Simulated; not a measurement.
## Geometry relaxation of Te (part 1 of 2)

System: Te (3 atoms in the cell).
Method: DFT PBE, scalar-relativistic, plane waves, PAW, no spin polarisation.

The structure derives from an entry of the Crystallography Open Database. Figures and captions count atoms from 1; the log counts them from 0 in places.

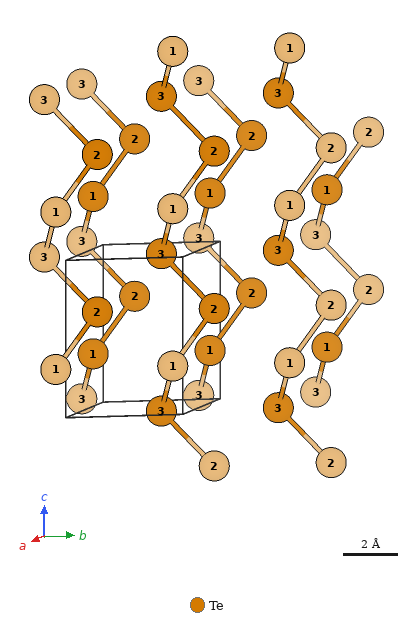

Fig. 1: The structure as given in the input (ball-and-stick view of the cell of the calculation, repeated 1 × 2 × 2, seen slightly off an axis; neighbours outside the cell are drawn fainter; atoms are numbered from 1 in the order of the input). Near neighbours in the crystal (not all of them lie inside the picture): Te has 2 Te at 2.86 Å.

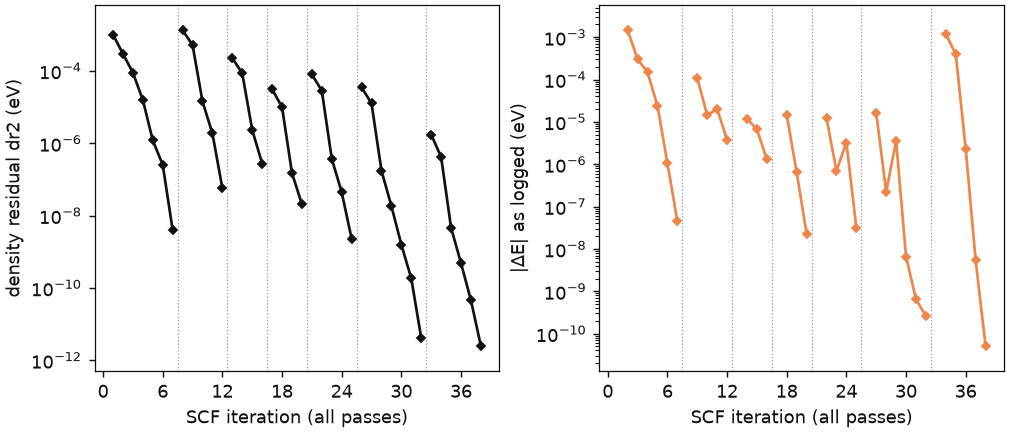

Fig. 2: Convergence of the self-consistent field: density residual dr2 and size of the energy change against the SCF iteration. The dotted lines part the SCF passes of the relaxation: geometry steps, rejected trials and re-solves on a re-selected basis. The 7 passes take 4 to 7 iterations each, 38 in all.

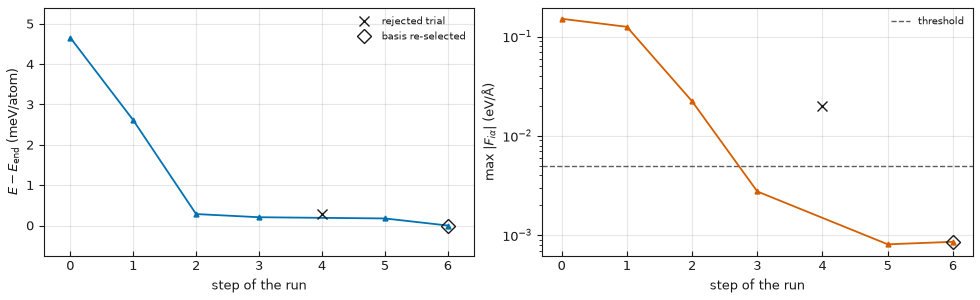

Fig. 3: Progress of the relaxation, step by step (the first geometry is step 0 here and step 1 in the log).

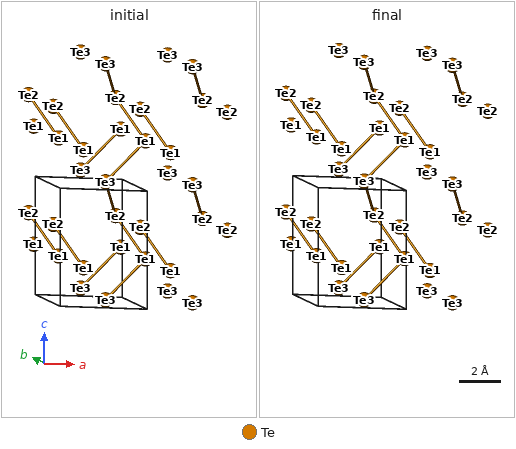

Fig. 4: Before (left) and after (right) the relaxation, at one scale (ball-and-stick view of the cell of the calculation, repeated 2 × 2 × 2, seen slightly off an axis). The energy falls by 4.5 meV per atom in 5 geometry steps. The largest force component goes from 0.15 to 0.00086 eV/Å. Pressure: 1.44 GPa at the start and 0.00 GPa at the end. The line search rejected the trial step at point 4 (counted from 0) and went back. The atoms keep their places relative to the cell (all moves are under 0.005 Å). The drawn cell changes as follows: a = b 4.454 → 4.519 Å (+1.5 %), c 5.924 → 5.956 Å (+0.5 %); the volume changes by +3.5 %. Distances before and after: Te1–Te2 2.865 → 2.890 Å. The space group stays P3_121 (No. 152). A last SCF at the same geometry on a re-selected plane-wave basis shifts the energy by −0.2 meV per atom. (Atoms are counted from 1 in the order of the input.)

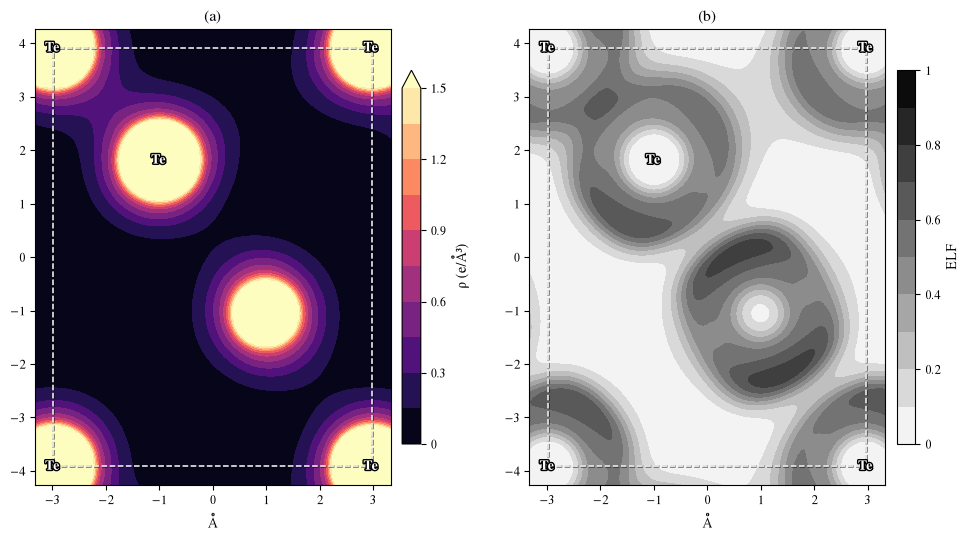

Fig. 5: (a) valence charge density (pseudo); (b) ELF on the (110) plane of the conventional cell. Te–Te (2.89 Å): ρ is about 0.38 e/Å³ halfway; the ELF peaks at about 0.65 between the atoms. Away from the nuclei the density in this plane falls to 0.01 e/Å³ at its lowest. The fields are those of the smooth PAW valence density.

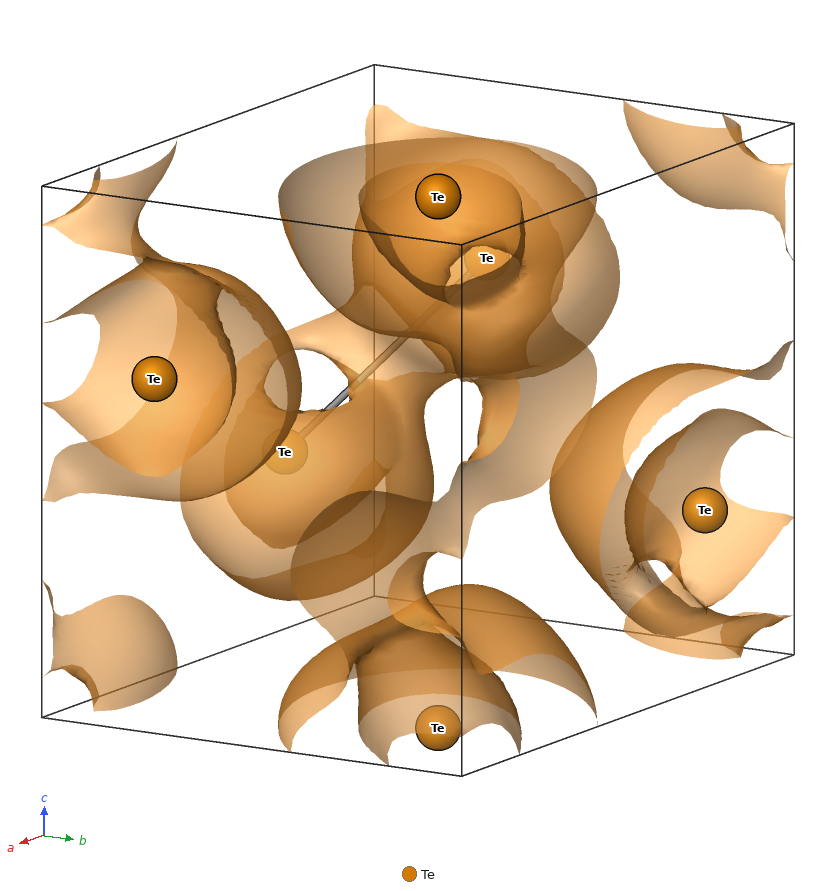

Fig. 6: Isosurface of the electron localisation function at 0.5 (orange), seen at an oblique angle. Core shells and regions of very low density are left out. Sticks mark near contacts. The outline is the cell set on symmetry axes. The ELF exceeds this value in channels that run through the cell in one direction, counted in one cell of 3 atoms.  Values along some short contacts: Te–Te (2.89 Å): the ELF peaks at about 0.65 between the atoms.

The input that produced these results follows, with the program's output.

Input:
```yaml
crystal:
  lattice:
    - [4.454, 0.0, 0.0]
    - [-2.227, 3.8572771485, 0.0]
    - [0.0, 0.0, 5.924]
  atoms:
    - { symbol: Te, position: [0.269, 0.0, 0.3333333333] }
    - { symbol: Te, position: [0.0, 0.269, 0.6666666667] }
    - { symbol: Te, position: [0.731, 0.731, 0.0] }
basis:
  ecutwfc: 420
kpoints:
  mp_grid: { grid: [12, 12, 6] }
hamiltonian:
  xc: pbe
scf:
  occupations: { method: gaussian, width: 0.01 }
output:
  forces: true
  stress: true
  eigenvalues: true
  write_density: true
  write_potential: true
  elf: true
  volumetric_format: npy
relax:
  adjacent_minimum: "off"
  f_tol: 0.005
  max_steps: 80
  cell: { stress_tol: 0.05 }
```

Run as:
```bash
dft run input.yaml --threads 1 --pin off --max-ram 3072MiB --backend cpu --events-out ev --progress --plain --runs-dir out
```

Log:
```
Engine: dft, x86_64-unknown-linux-gnu
Pseudopotentials: kind: paw
Pseudopotential: Te, paw, valence charge 16, recommended cutoff 420 eV (normal), Te.paw
Functional definition: PBE
  parameter kappa = 0.804
  parameter beta = 0.06672455060314922
  exchange = pbe_x(kappa = kappa, mu = beta*pi^2/3)
  correlation = pbe_c(beta = beta)
Crystal: 3 atoms, lattice volume = 101.776 Å³
Basis set: ecut = 420 eV, 1993 PW (Γ), exchange–correlation on 60×60×80 points (8 copies of the dense FFT grid, shifted against one another)
Bands: 29, of which v1, the nominal top of the filled ones, is band 24 counted from 1 (23 counted from 0)
Symmetry: 6 space group operations
Space group: P3121 (ITA 152), of the structure as read, at distance tolerance 4.7e-5 Å
k-points: 100 of 864 (time reversal used)
Non-local potential: Te, projectors of the file, l = 0: 2, l = 1: 2, l = 2: 2, l = 3: 2
PAW form: soft (Blöchl's): semilocal exchange-correlation on the pseudo side does not see the compensation charge
PAW one-centre angular grid: Te, 590 points (default); XC on 64 Gauss nodes
Initial density: superposition of atomic densities (neutral atoms: chi_scale 0, normalization atom), corrected by the library's trained network
Initial wavefunctions: pseudopotential atomic-orbital guess
Functional: x = pbe(κ = 0.804, μ = 0.2195149727645171), c = pbe(β = 0.06672455060314922)
SCF iter   1: F=—  HF=-20939.861785 eV  |F-HF|=—  |Δ(HF+E_count)|=         —  Δρ=1.23e-3  dr2=1.01e-3  ethr=1.77e-3  ⟨swp⟩=8.0  Hψ=13729  notcnv=0
preconditioner: auto → Resta (q_TF=auto, 2.407 Å⁻¹)  ε∞=4.3  [insulator: Δε(μ)=0.193 eV  Ē_g=8.650 eV  σ=0.010 eV  W_gap=1.00  n_scr=22 (ndim 8)  ℏωp=15.6 eV  f_vac=0.027  D(μ)=0.00/eV (n_scr^D=0)  ε∞_Penn≈4.3]
SCF iter   2: F=—  HF=-20939.860328 eV  |F-HF|=—  |Δ(HF+E_count)|=   1.46e-3  Δρ=7.02e-4  dr2=2.98e-4  ethr=2.10e-6  ⟨swp⟩=2.9  Hψ=6947  notcnv=0  defer=100
SCF iter   3: F=—  HF=-20939.860632 eV  |F-HF|=—  |Δ(HF+E_count)|=   3.04e-4  Δρ=3.69e-4  dr2=8.92e-5  ethr=6.21e-7  ⟨swp⟩=2.8  Hψ=5327  notcnv=0  defer=100
SCF iter   4: F=—  HF=-20939.860780 eV  |F-HF|=—  |Δ(HF+E_count)|=   1.48e-4  Δρ=1.54e-4  dr2=1.58e-5  ethr=1.86e-7  ⟨swp⟩=2.0  Hψ=4074  notcnv=0  defer=100
SCF iter   5: F=—  HF=-20939.860804 eV  |F-HF|=—  |Δ(HF+E_count)|=   2.40e-5  Δρ=3.86e-5  dr2=1.20e-6  ethr=3.29e-8  ⟨swp⟩=3.0  Hψ=5200  notcnv=0  defer=100
SCF iter   6: F=—  HF=-20939.860805 eV  |F-HF|=—  |Δ(HF+E_count)|=   1.06e-6  Δρ=1.52e-5  dr2=2.53e-7  ethr=2.49e-9  ⟨swp⟩=2.0  Hψ=3602  notcnv=0  defer=100
SCF iter   7: F=-20939.860805 eV  HF=-20939.860805 eV  |F-HF|=1.14e-9  |Δ(HF+E_count)|=   4.48e-8  Δρ=1.98e-6  dr2=3.99e-9  ethr=2.08e-10  ⟨swp⟩=13.7  Hψ=21678  notcnv=0
SCF 1 converged in 7 iterations: F = -20939.860805 eV  dr2 = 3.99e-9
  greatest PAW one-centre occupation: 0.998 electrons in one spin orbital (limit 2), on the Te atom at site 2 (counted from 0), in its partial waves of l = 2
relax step   1: F+E_penalty+E_count = -20939.86080477 eV  Δ(F+E_penalty+E_count) = +0.000e0 eV  max|allowed force component| = 1.510e-1 eV/Å  Δτ_max = 0.0000 Å  P = +1.439 GPa  Ω = 101.776 Å³  (7 SCF iters, dr2 threshold 1.00e-7 eV, accepted)
Crystal: 3 atoms, lattice volume = 106.495 Å³
Basis set: ecut = 420 eV, 2067 PW (Γ), exchange–correlation on 60×60×80 points (8 copies of the dense FFT grid, shifted against one another)
Initial density: handed on by an earlier stage of this run
Initial wavefunctions: those handed on with the density
iter 1 solved again at ethr=3.18e-6 eV; its pass at ethr=3.10e-3 eV (dr2=1.53e-3 eV) is discarded
SCF iter   1: F=—  HF=-20939.867037 eV  |F-HF|=—  |Δ(HF+E_count)|=         —  Δρ=1.02e-3  dr2=1.33e-3  ethr=3.18e-6  ⟨swp⟩=2.1  Hψ=17083  notcnv=0
preconditioner: auto → Resta (q_TF=auto, 2.389 Å⁻¹)  ε∞=4.3  [insulator: Δε(μ)=0.187 eV  Ē_g=8.456 eV  σ=0.010 eV  W_gap=1.00  n_scr=22 (ndim 8)  ℏωp=15.3 eV  f_vac=0.034  D(μ)=0.00/eV (n_scr^D=0)  ε∞_Penn≈4.3]
SCF iter   2: F=—  HF=-20939.866929 eV  |F-HF|=—  |Δ(HF+E_count)|=   1.08e-4  Δρ=6.24e-4  dr2=5.22e-4  ethr=2.76e-6  ⟨swp⟩=1.0  Hψ=2900  notcnv=0
SCF iter   3: F=—  HF=-20939.866914 eV  |F-HF|=—  |Δ(HF+E_count)|=   1.46e-5  Δρ=9.54e-5  dr2=1.43e-5  ethr=1.09e-6  ⟨swp⟩=2.0  Hψ=3800  notcnv=0
SCF iter   4: F=—  HF=-20939.866934 eV  |F-HF|=—  |Δ(HF+E_count)|=   2.00e-5  Δρ=4.02e-5  dr2=1.86e-6  ethr=2.98e-8  ⟨swp⟩=2.0  Hψ=3800  notcnv=0
SCF iter   5: F=-20939.866938 eV  HF=-20939.866938 eV  |F-HF|=1.55e-7  |Δ(HF+E_count)|=   3.79e-6  Δρ=6.88e-6  dr2=5.70e-8  ethr=6.25e-10  ⟨swp⟩=12.6  Hψ=21317  notcnv=0
SCF 2 converged in 5 iterations: F = -20939.866938 eV  dr2 = 5.70e-8
relax step   2: F+E_penalty+E_count = -20939.86693811 eV  Δ(F+E_penalty+E_count) = -6.133e-3 eV  max|allowed force component| = 1.254e-1 eV/Å  Δτ_max = 0.0104 Å  P = -0.884 GPa  Ω = 106.495 Å³  energy of the carried Pulay correction = -7.275e-4 eV  (5 SCF iters, dr2 threshold 3.00e-7 eV, accepted)
Crystal: 3 atoms, lattice volume = 104.782 Å³
Basis set: ecut = 420 eV, 2053 PW (Γ), exchange–correlation on 60×60×80 points (8 copies of the dense FFT grid, shifted against one another)
iter 1 solved again at ethr=7.69e-7 eV; its pass at ethr=3.10e-3 eV (dr2=3.69e-4 eV) is discarded
SCF iter   1: F=—  HF=-20939.873945 eV  |F-HF|=—  |Δ(HF+E_count)|=         —  Δρ=4.29e-4  dr2=2.26e-4  ethr=7.69e-7  ⟨swp⟩=3.0  Hψ=16642  notcnv=0
preconditioner: auto → Resta (q_TF=auto, 2.395 Å⁻¹)  ε∞=4.3  [insulator: Δε(μ)=0.206 eV  Ē_g=8.531 eV  σ=0.010 eV  W_gap=1.00  n_scr=22 (ndim 8)  ℏωp=15.4 eV  f_vac=0.028  D(μ)=0.00/eV (n_scr^D=0)  ε∞_Penn≈4.3]
SCF iter   2: F=—  HF=-20939.873933 eV  |F-HF|=—  |Δ(HF+E_count)|=   1.19e-5  Δρ=2.60e-4  dr2=8.56e-5  ethr=4.71e-7  ⟨swp⟩=1.0  Hψ=2900  notcnv=0
SCF iter   3: F=—  HF=-20939.873926 eV  |F-HF|=—  |Δ(HF+E_count)|=   6.65e-6  Δρ=3.83e-5  dr2=2.34e-6  ethr=1.78e-7  ⟨swp⟩=2.0  Hψ=3800  notcnv=0
SCF iter   4: F=-20939.873928 eV  HF=-20939.873928 eV  |F-HF|=4.60e-7  |Δ(HF+E_count)|=   1.31e-6  Δρ=1.60e-5  dr2=2.75e-7  ethr=6.25e-10  ⟨swp⟩=11.3  Hψ=23620  notcnv=0
SCF 3 converged in 4 iterations: F = -20939.873928 eV  dr2 = 2.75e-7
  greatest PAW one-centre occupation: 0.998 electrons in one spin orbital (limit 2), on the Te atom at site 0 (counted from 0), in its partial waves of l = 2
relax step   3: F+E_penalty+E_count = -20939.87392817 eV  Δ(F+E_penalty+E_count) = -6.990e-3 eV  max|allowed force component| = 2.233e-2 eV/Å  Δτ_max = 0.0054 Å  P = -0.030 GPa  Ω = 104.782 Å³  energy of the carried Pulay correction = -4.671e-4 eV  (4 SCF iters, dr2 threshold 3.00e-7 eV, accepted)
Crystal: 3 atoms, lattice volume = 105.031 Å³
iter 1 solved again at ethr=7.63e-8 eV; its pass at ethr=3.10e-3 eV (dr2=3.66e-5 eV) is discarded
SCF iter   1: F=—  HF=-20939.874150 eV  |F-HF|=—  |Δ(HF+E_count)|=         —  Δρ=2.11e-4  dr2=3.13e-5  ethr=7.63e-8  ⟨swp⟩=3.0  Hψ=16553  notcnv=0
preconditioner: auto → Resta (q_TF=auto, 2.394 Å⁻¹)  ε∞=4.2  [insulator: Δε(μ)=0.213 eV  Ē_g=8.534 eV  σ=0.010 eV  W_gap=1.00  n_scr=22 (ndim 8)  ℏωp=15.4 eV  f_vac=0.030  D(μ)=0.00/eV (n_scr^D=0)  ε∞_Penn≈4.2]
SCF iter   2: F=—  HF=-20939.874165 eV  |F-HF|=—  |Δ(HF+E_count)|=   1.47e-5  Δρ=1.19e-4  dr2=9.99e-6  ethr=6.53e-8  ⟨swp⟩=1.0  Hψ=2900  notcnv=0
SCF iter   3: F=—  HF=-20939.874164 eV  |F-HF|=—  |Δ(HF+E_count)|=   6.40e-7  Δρ=1.22e-5  dr2=1.50e-7  ethr=2.08e-8  ⟨swp⟩=2.0  Hψ=3800  notcnv=0
SCF iter   4: F=-20939.874164 eV  HF=-20939.874164 eV  |F-HF|=1.22e-8  |Δ(HF+E_count)|=   2.31e-8  Δρ=4.51e-6  dr2=2.04e-8  ethr=6.50e-11  ⟨swp⟩=9.6  Hψ=18483  notcnv=0
SCF 4 converged in 4 iterations: F = -20939.874164 eV  dr2 = 2.04e-8
```

Time and hardware: a run of the PBE cell relaxation behind this (3 atoms in its input) took 2.8 min of wall time on one thread of Intel Xeon Platinum 8375C (Ice Lake), with a peak memory of 0.58 GiB. The host was shared, and the program was a development build.
